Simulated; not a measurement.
## Single-point calculation, with input and output: WTe2

System: WTe2 (3 atoms in the cell).
Method: DFT PBE+D3(BJ), scalar-relativistic, plane waves, PAW, PAW set soft_1, no spin polarisation.

The structure derives from a Materials Project entry. Figures and captions count atoms from 1; the log counts them from 0 in places.

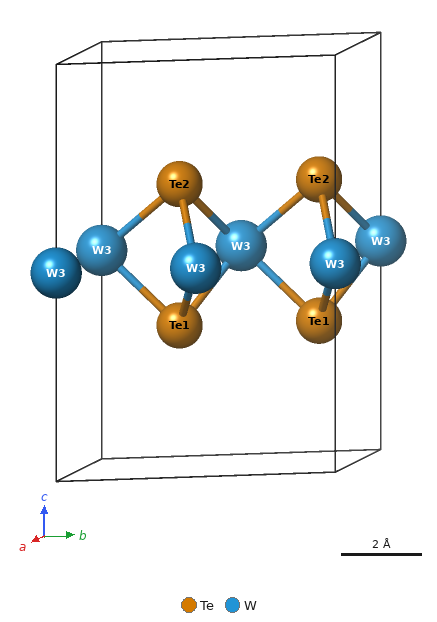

The input geometry (ball-and-stick view of the 1 × 2 repeat of the cell, with the vacuum cut short, seen slightly off an axis; atoms are numbered from 1 in the order of the input). Near neighbours in the crystal (not all of them lie inside the picture): Te has 3 W at 2.73 Å; W has 6 Te at 2.73 Å.

The input:
```yaml
crystal:
  lattice:
    - [3.560595159, 0.0, 0.0]
    - [-1.7802975795, 3.0835658603, 0.0]
    - [0.0, 0.0, 17.38239018]
  atoms:
    - { symbol: Te, position: [0.33333333, 0.66666667, 0.89683313] }
    - { symbol: Te, position: [0.33333333, 0.66666667, 0.10316687] }
    - { symbol: W, position: [0.0, 0.0, 0.0] }
basis:
  ecutwfc: 420
kpoints:
  mp_grid: { grid: [6, 6, 1] }
hamiltonian:
  xc: pbe
  pseudopotentials: { kind: paw, paw: { folder: soft_1 } }
  dispersion: d3bj
scf:
  occupations: { method: gaussian, width: 0.1 }
output:
  forces: true
  stress: true
  eigenvalues: true
```

Hardware: 2 threads of Arm Neoverse N1, 98 GiB of memory available, shared host.

Command:
```bash
dft run input.yaml --threads 2 --pin off --max-ram 4096MiB --backend cpu --events-out ev --progress --plain --runs-dir out
```

Log:
```
Engine: dft, aarch64-unknown-linux-gnu
Pseudopotentials: kind: paw
Pseudopotential: Te, paw, valence charge 16, recommended cutoff 420 eV (normal), [file]
Pseudopotential: W, paw, valence charge 14, recommended cutoff 420 eV (normal), [file]
Functional definition: PBE
  parameter kappa = 0.804
  parameter beta = 0.06672455060314922
  exchange = pbe_x(kappa = kappa, mu = beta*pi^2/3)
  correlation = pbe_c(beta = beta)
Crystal: 3 atoms, lattice volume = 190.847 Å³
Basis set: ecut = 420 eV, 3677 PW (Γ), exchange–correlation on 48×48×240 points (8 copies of the dense FFT grid, shifted against one another)
Bands: 28, of which v1, the nominal top of the filled ones, is band 23 counted from 1 (22 counted from 0)
Symmetry: 12 space group operations
Space group: P-6m2 (ITA 187), of the structure as read, at distance tolerance 5.8e-5 Å
k-points: 7 of 36 (time reversal used)
Non-local potential: Te, projectors of the file, l = 0: 2, l = 1: 2, l = 2: 2, l = 3: 1
Non-local potential: W, projectors of the file, l = 0: 3, l = 1: 2, l = 2: 2, l = 3: 1
PAW form: soft (Blöchl's): semilocal exchange-correlation on the pseudo side does not see the compensation charge
PAW one-centre angular grid: Te, 590 points (default); XC on 64 Gauss nodes
PAW one-centre angular grid: W, 590 points (default); XC on 64 Gauss nodes
Initial density: superposition of atomic densities (neutral atoms: chi_scale 0, normalization atom)
Initial wavefunctions: pseudopotential atomic-orbital guess
Functional: x = pbe(κ = 0.804, μ = 0.2195149727645171), c = pbe(β = 0.06672455060314922)
SCF iter   1: F=—  HF=-24347.723642 eV  |F-HF|=—  |Δ(HF+E_count)|=         —  Δρ=1.84e-2  dr2=2.08e0  ethr=3.10e-3  ⟨swp⟩=9.7  Hψ=1025  notcnv=0
preconditioner: auto → Resta (q_TF=auto, 2.152 Å⁻¹)  ε∞=3.2  [insulator: Δε(μ)=0.803 eV  Ē_g=7.623 eV  σ=0.100 eV  W_gap=1.00  n_scr=28 (ndim 8)  ℏωp=11.4 eV  f_vac=0.571  D(μ)=0.00/eV (n_scr^D=0)  ε∞_Penn≈3.2  vacuum switching on, ρ_ref=4.2e-3 e/Å³]
SCF iter   2: F=—  HF=-24347.451326 eV  |F-HF|=—  |Δ(HF+E_count)|=   2.72e-1  Δρ=1.38e-2  dr2=5.48e-1  ethr=3.10e-3  ⟨swp⟩=3.0  Hψ=315  notcnv=0  defer=6
SCF iter   3: F=—  HF=-24347.382632 eV  |F-HF|=—  |Δ(HF+E_count)|=   6.87e-2  Δρ=6.10e-3  dr2=1.84e-1  ethr=1.19e-3  ⟨swp⟩=2.9  Hψ=282  notcnv=0  defer=6
SCF iter   4: F=—  HF=-24347.357190 eV  |F-HF|=—  |Δ(HF+E_count)|=   2.54e-2  Δρ=1.73e-3  dr2=6.01e-3  ethr=3.99e-4  ⟨swp⟩=2.0  Hψ=274  notcnv=0  defer=6
SCF iter   5: F=—  HF=-24347.356941 eV  |F-HF|=—  |Δ(HF+E_count)|=   2.49e-4  Δρ=3.89e-4  dr2=4.70e-4  ethr=1.31e-5  ⟨swp⟩=2.0  Hψ=253  notcnv=0  defer=6
SCF iter   6: F=—  HF=-24347.357078 eV  |F-HF|=—  |Δ(HF+E_count)|=   1.38e-4  Δρ=5.90e-5  dr2=1.41e-5  ethr=1.02e-6  ⟨swp⟩=2.0  Hψ=242  notcnv=0  defer=6
SCF iter   7: F=—  HF=-24347.357122 eV  |F-HF|=—  |Δ(HF+E_count)|=   4.32e-5  Δρ=2.18e-5  dr2=2.30e-6  ethr=3.07e-8  ⟨swp⟩=2.9  Hψ=327  notcnv=0  defer=6
SCF iter   8: F=-24347.357121 eV  HF=-24347.357121 eV  |F-HF|=3.62e-9  |Δ(HF+E_count)|=   1.81e-7  Δρ=2.90e-6  dr2=2.80e-8  ethr=2.17e-10  ⟨swp⟩=12.0  Hψ=1111  notcnv=0
SCF 1 converged in 8 iterations: F = -24347.357121 eV  dr2 = 2.80e-8
  greatest PAW one-centre occupation: 0.999 electrons in one spin orbital (limit 2), on the W atom at site 2 (counted from 0), in its partial waves of l = 0
SCF converged after 8 iterations
Free energy (F): -24347.357121 eV
Harris-Foulkes:  -24347.357121 eV  (|F-HF|=3.62e-9)
Internal energy: -24347.357121 eV  (E = F + TS)
E sigma→0 (E₀):  -24347.357121 eV
Fermi energy:    2.667757 eV
--- Per-component energies (eV) ---
  E_band       = -1090.624851
  E_kinetic    = 767.183250
  E_local      = -27313.295029  (includes V_loc(G=0)·N_el)
  E_nonlocal   = 108.283982
  E_hartree    = 13369.561917
  E_xc         = -511.853622
  E_vxc        = -434.347823  (∫ρ·V_xc dr)
  E_paw        = -17922.320119  (= ΣΔE_a)
  E_vpaw       = -957.558424  (= ΣTr[D̂ρ^β])
  E_aug_tail   = 0.000317  (compensation charges beyond the density's cutoff)
  E_ewald      = 7156.226781
  E_disp       = -1.144600  (pairwise vdW)
  E_smearing   = -0.000000  (= −TS)
  E_closure    = -0.000000  (closes the sum)
  Σ components = -24347.357121   (vs F -24347.357121, Δ=0.00e0)
--- Forces (eV/Å), atoms counted from 1 ---
  atom   1  Te    -0.00000000    -0.00000000    -0.16185891
  atom   2  Te    -0.00000000    -0.00000000     0.16185891
  atom   3  W      0.00000000     0.00000000     0.00000000
  max |Σ_I F_I| component: 9.83e-17 eV/Å
--- Stress (GPa, compression-positive) ---
       -0.682430      -0.000000      -0.000000
       -0.000000      -0.682430       0.000000
       -0.000000       0.000000       0.470211
  P = ⅓ Tr σ = -0.2982 GPa (-2.982 kbar)
--- Band table (eV; the first three rows and the last of 7) ---
  k-point 0: bands = ["-71.7262", "-35.9486", "-35.9413", "-35.9413", "-34.4398", "-34.4398", "-34.4280", "-34.4280", "-34.3776", "-34.3776", "-34.3666", "-34.3646", "-34.3646", "-34.3565", "-10.8610", "-9.6410", "-3.4051", "0.2648", "0.2713", "0.2713", "1.2018", "1.2018", "1.7036", "5.2137", "5.2137", "5.5073", "5.5073", "6.0538"]
  k-point 1: bands = ["-71.7254", "-35.9616", "-35.9534", "-35.9477", "-34.4352", "-34.4352", "-34.4308", "-34.4254", "-34.3780", "-34.3730", "-34.3708", "-34.3623", "-34.3611", "-34.3540", "-10.4716", "-9.3945", "-2.9677", "-0.6747", "-0.3304", "0.5826", "0.7089", "1.1287", "1.5758", "4.1791", "4.4846", "4.8561", "5.6094", "6.6076"]
  k-point 2: bands = ["-71.7239", "-36.0022", "-35.9630", "-35.9606", "-34.4369", "-34.4286", "-34.4261", "-34.4197", "-34.3789", "-34.3780", "-34.3615", "-34.3581", "-34.3540", "-34.3489", "-9.4845", "-8.7870", "-2.7029", "-1.8274", "-1.7057", "-0.0339", "0.5592", "1.0291", "1.2489", "3.8274", "4.0518", "5.0185", "6.0460", "6.8645"]
  k-point 6: bands = ["-71.7228", "-36.0084", "-35.9944", "-35.9700", "-34.4299", "-34.4287", "-34.4265", "-34.4152", "-34.3836", "-34.3828", "-34.3534", "-34.3505", "-34.3481", "-34.3457", "-8.4515", "-8.1704", "-2.8321", "-2.5669", "-1.9032", "-1.0528", "-0.9952", "0.3164", "2.1585", "3.1770", "4.3175", "5.0119", "6.4811", "6.6518"]
```

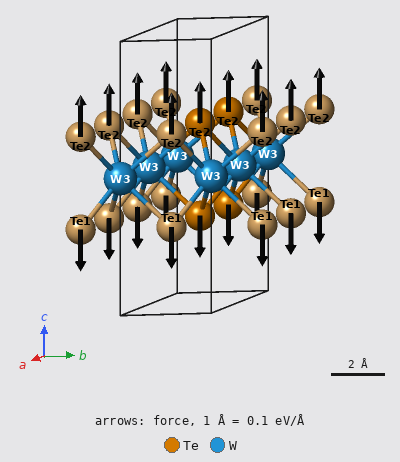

Forces on the atoms as black arrows (ball-and-stick view of the 2 × 1 repeat of the cell, with the vacuum cut short, seen slightly off an axis; neighbours outside the cell are drawn fainter; atoms are numbered from 1 in the order of the input). The largest act on Te1, Te2 (0.16 eV/Å). The geometry is not a stationary point of this energy.

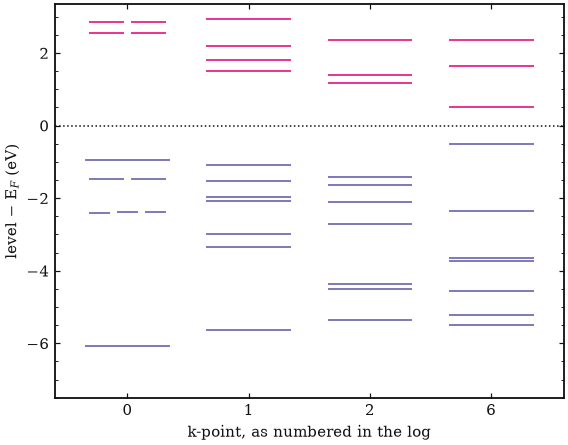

Kohn–Sham levels near the Fermi level (dotted) at the few k-points that the log prints; levels within 0.02 eV of each other stand side by side. Among these points the highest filled and lowest empty levels are 1.02 eV apart, which is the gap on the mesh.

Summary:

| quantity | value |
| --- | --- |
| outcome | converged |
| space group (tolerance 0.01 Å) | P-6m2 (187) |
| electrons treated | 46 |
| free energy | −24347.3571 eV |
| Fermi energy | 2.668 eV |
| gap on the k-point mesh | 1.02 eV |
| pressure | −0.30 GPa |
| largest force (length of the vector) | 0.162 eV/Å |
| wall time | 3.1 s (CPU time 5.8 s) |
| peak memory | 0.37 GiB |

Remarks:

Spin–orbit coupling is left out, which matters for W.
